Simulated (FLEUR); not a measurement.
## Ge: 7 runs along one coordinate

System: Ge (Fmmm, 4 atoms in the cell).
Method: Kohn-Sham DFT of a periodic cell, PBEsol, all-electron, no spin polarisation (FLEUR MaX-R8.1 (later development tree)).

The 7 runs differ only in the geometry, by an even scaling of the cell at fixed fractional positions. The structure derives from a Materials Project entry.

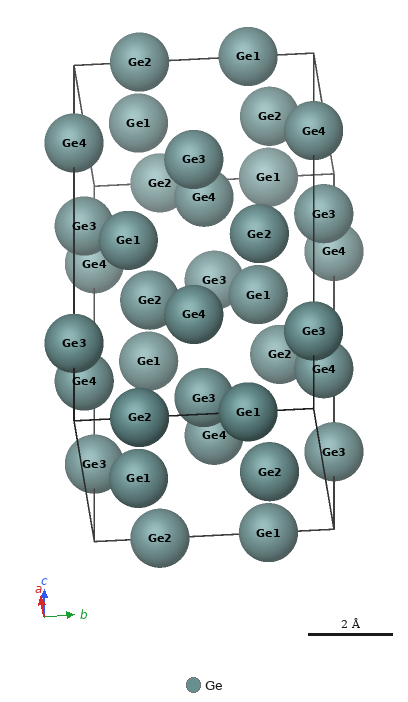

Figure 1. The structure of run 4 (spheres-only view of the cell 4 times as large as that of the calculation, set on its symmetry axes, seen at an oblique angle; atoms are numbered from 1 in the order of the input). An atom can appear more than once, as a periodic image.

### Input of run 4
```
<?xml version="1.0" encoding="UTF-8" standalone="no"?>
<fleurInput fleurInputVersion="0.39">
   <comment>
      Ge                                                                                                  
   </comment>
   <calculationSetup>
      <cutoffs Kmax="4.41" Gmax="13.7" GmaxXC="13.7" numbands="0"/>
      <scfLoop itmax="60" minDistance="0.00001" maxIterBroyd="15" imix="Anderson" alpha="0.05" precondParam="0.0" spinf="2.0" sdNocoIR="T"/>
      <coreElectrons ctail="T" frcor="F" kcrel="0" coretail_lmax="0"/>
      <xcFunctional name="PBEs" relativisticCorrections="F"/>
      <magnetism jspins="1"/>
      <soc l_soc="F" theta="0.0" phi="0.0" spav="F"/>
      <expertModes spex="0" secvar="F"/>
      <geometryOptimization l_f="T" forcealpha="1.0" forcemix="BFGS" epsdisp="0.0005" epsforce="0.0002"/>
      <ldaU l_linMix="F" mixParam="0.05" spinf="1.0"/>
   </calculationSetup>
   <cell>
      <bzIntegration valenceElectrons="88.0" mode="hist" fermiSmearingEnergy="0.00183747">
         <kPointListSelection listName="default-1"/>
         <!-- k-points included here -->
         <xi:include xmlns:xi="http://www.w3.org/2001/XInclude" href="kpts.xml"> </xi:include>
      </bzIntegration>
      <!-- symmetry operations included here -->
      <xi:include xmlns:xi="http://www.w3.org/2001/XInclude" href="sym.xml"> </xi:include>
      <bulkLattice scale="1.0">
         <bravaisMatrix>
            <row-1>    0.0000000000000000     5.4532582668032044     9.6672057952018591</row-1>
            <row-2>    4.9709189015819257     0.0000000000000000     9.6672057952018591</row-2>
            <row-3>    4.9709189015819257     5.4532582668032044     0.0000000000000000</row-3>
         </bravaisMatrix>
      </bulkLattice>
   </cell>
   <atomSpecies>
      <species name="Germanium (Ge)" element="Ge" atomicNumber="32">
         <mtSphere radius="2.22" gridPoints="757" logIncrement="0.016"/>
         <atomicCutoffs lmax="9" lnonsphr="9"/>
         <electronConfig flipSpins="F">
            <coreConfig>(1s1/2) (2s1/2) (2p1/2) (2p3/2)</coreConfig>
            <valenceConfig>(3s1/2) (3p1/2) (3p3/2) (4s1/2) (3d3/2) (3d5/2) (4p1/2) (4p3/2)</valenceConfig>
            <stateOccupation state="(4p1/2)" spinUp="0.333333" spinDown="0.333333"/>
            <stateOccupation state="(4p3/2)" spinUp="0.666667" spinDown="0.666667"/>
         </electronConfig>
         <energyParameters s="4" p="4" d="3" f="4"/>
         <lo type="SCLO" l="0" n="3" eDeriv="0"/>
         <lo type="SCLO" l="1" n="3" eDeriv="0"/>
         <lo type="SCLO" l="1" n="3" eDeriv="1"/>
         <lo type="HELO" l="2" n="4" eDeriv="0"/>
         <lo type="HELO" l="2" n="4" eDeriv="1"/>
         <lo type="SCLO" l="3" n="4" eDeriv="2"/>
      </species>
   </atomSpecies>
   <atomGroups>
      <atomGroup species="Germanium (Ge)">
         <relPos label="                   1">-.2735100000 .2735100000 -.2735100000</relPos>
         <relPos label="                   2">.2735100000 -.2735100000 .2735100000</relPos>
         <force calculate="T" relaxXYZ="TTT"/>
      </atomGroup>
      <atomGroup species="Germanium (Ge)">
         <relPos label="                   3">.2181330000 .2181330000 -.2181330000</relPos>
         <relPos label="                   4">-.2181330000 -.2181330000 .2181330000</relPos>
         <force calculate="T" relaxXYZ="TTT"/>
      </atomGroup>
   </atomGroups>
   <output dos="F" band="F" slice="F">
      <checks vchk="F" cdinf="F"/>
      <bandDOS minEnergy="-.5*Htr" maxEnergy="0.5*Htr" sigma="0.015" storeEVData="T"/>
      <vacuumDOS vacdos="F" integ="F" star="F" nstars="0" locx1="0.0" locy1="0.0" locx2="0.0" locy2="0.0" nstm="0" tworkf="0.0"/>
      <unfoldingBand unfoldBand="F" supercellX="1" supercellY="1" supercellZ="1"/>
      <plotting iplot="0" polar="F">
         <plot TwoD="T" vec1="  1.0  0.0  0.0" vec2="  0.0  1.0  0.0" vec3="  0.0  0.0  1.0" zero="  0.0  0.0  0.0" file="plot"/>
      </plotting>
      <chargeDensitySlicing numkpt="0" minEigenval="0.0" maxEigenval="0.0" nnne="0" pallst="F"/>
      <specialOutput eonly="F"/>
      <moessbauerParams electricFieldGradient="T" isomerShift="T" coreHyperfine="T" valenceHyperfine="T"/>
      <magneticCircularDichroism mcd="F" energyLo="-10.0" energyUp="0.0"/>
   </output>
  <!-- We include the file relax.xml here to enable relaxations (see documentation) -->
  <xi:include xmlns:xi="http://www.w3.org/2001/XInclude" href="relax.xml"> <xi:fallback/> </xi:include>
</fleurInput>
```

Command:
```bash
inpgen -f crystal.txt -profile fastHighL; fleur_MPI
```

Run 3 has the same physical settings and fractional positions; its lattice vectors (Å) are:
```
   0.000000    2.866372    5.081331
   2.612842    0.000000    5.081331
   2.612842    2.866372    0.000000
```

### Results, with one run withheld

| run | volume per atom (Å³) | free energy per atom, from the lowest run given (meV) |
| --- | --- | --- |
| 1 | 18.251 | 0.18 |
| 2 | 18.640 | 0.00 |
| 3 | 19.028 | ? |
| 4 | 19.416 | 10.43 |
| 5 | 19.805 | 20.28 |
| 6 | 20.193 | 32.79 |
| 7 | 20.581 | 47.65 |

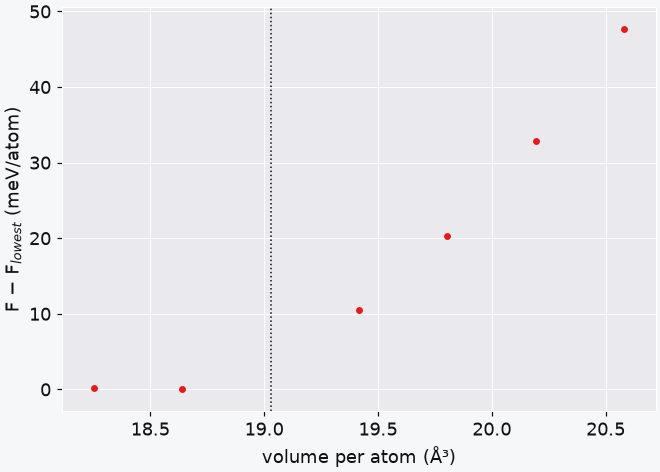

Figure 2. Free energy per atom of the runs given; the dotted line marks run 3.

What should run 3 give?

A cubic polynomial in V^(−2/3) (the Birch–Murnaghan form), fitted to the 6 runs given, misses them by at most 0.01 meV per atom. With x = V^(−2/3) − 0.13826 Å⁻², it reads F = 11.206 − 4721.4 x + 4.767e+05 x² + 6.5319e+05 x³ (meV per atom). At run 3 it gives 3.55 meV per atom, and the run itself gives 3.58. The fit has its minimum at 18.461 Å³ per atom, where V d²F/dV² gives 76.9 GPa. Cell shape and fractional positions are held, so this is the stiffness under even scaling; the relaxed bulk modulus wasn't computed.

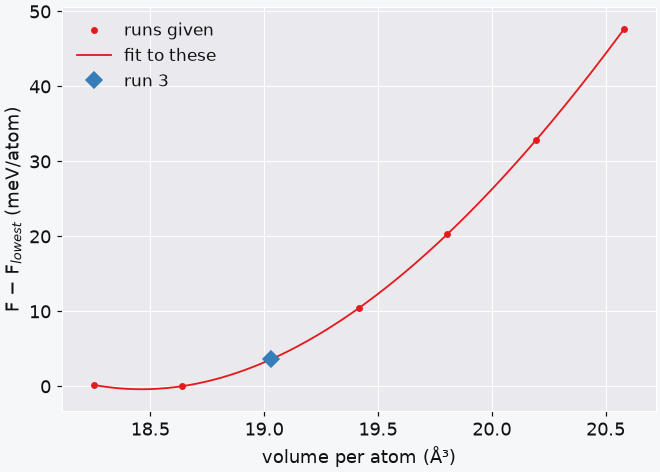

Figure 3. The fit and the withheld run.

### Output (run 3)
```
Welcome to FLEUR        (www.flapw.de)
      MaX-Release 8.1          (www.max-centre.eu)

 ========== k-point set info ==========
 Selected k-point list: default-1
 k-point list type: mesh
 7 x 7 x 7
 Number of k points: 64

 ------------Calculation Setup---------------------------
 Number of MPI-tasks      :            1
 Number of PE/node        :            1
 Number of OMP-threads    :            1
 Most efficient MPI parallelization for:
           1           2           4           8          16          32          64
 Additional eigenvalue parallelization possible
 Number of basis functions:          927
 Approximate size of matrices (H+S) per k-point:         0.013 GB
 --------------------------------------------------------

 Iteration:     1   Distance:       4.64041094 me/bohr^3

 Iteration:     2   Distance:       4.27881203 me/bohr^3

 Iteration:     3   Distance:       2.01343735 me/bohr^3

 Iteration:     4   Distance:       0.56520905 me/bohr^3

 Iteration:     5   Distance:       0.34779733 me/bohr^3

 Iteration:     6   Distance:       0.11994297 me/bohr^3

 Iteration:     7   Distance:       0.02417617 me/bohr^3

 Iteration:     8   Distance:       0.01971577 me/bohr^3

 Iteration:     9   Distance:       0.00693190 me/bohr^3

 Iteration:    10   Distance:       0.00235847 me/bohr^3

 Iteration:    11   Distance:       0.00153881 me/bohr^3

 Iteration:    12   Distance:       0.00033769 me/bohr^3

 Iteration:    13   Distance:       0.00017992 me/bohr^3

 Iteration:    14   Distance:       0.00009960 me/bohr^3

 Iteration:    15   Distance:       0.00000845 me/bohr^3

 ********************************************************************
 Run finished successfully
 Stop message:
   all done
 ********************************************************************
```

Wall times with 4 atoms in the input: PBEsol equation of state (6 runs), 5.7 to 6.8 min each; PBEsol single point, 9.8 min. They ran on one thread of Arm Neoverse V1. The times give a sense of scale, and aren't a controlled comparison. The hosts were shared with other jobs.
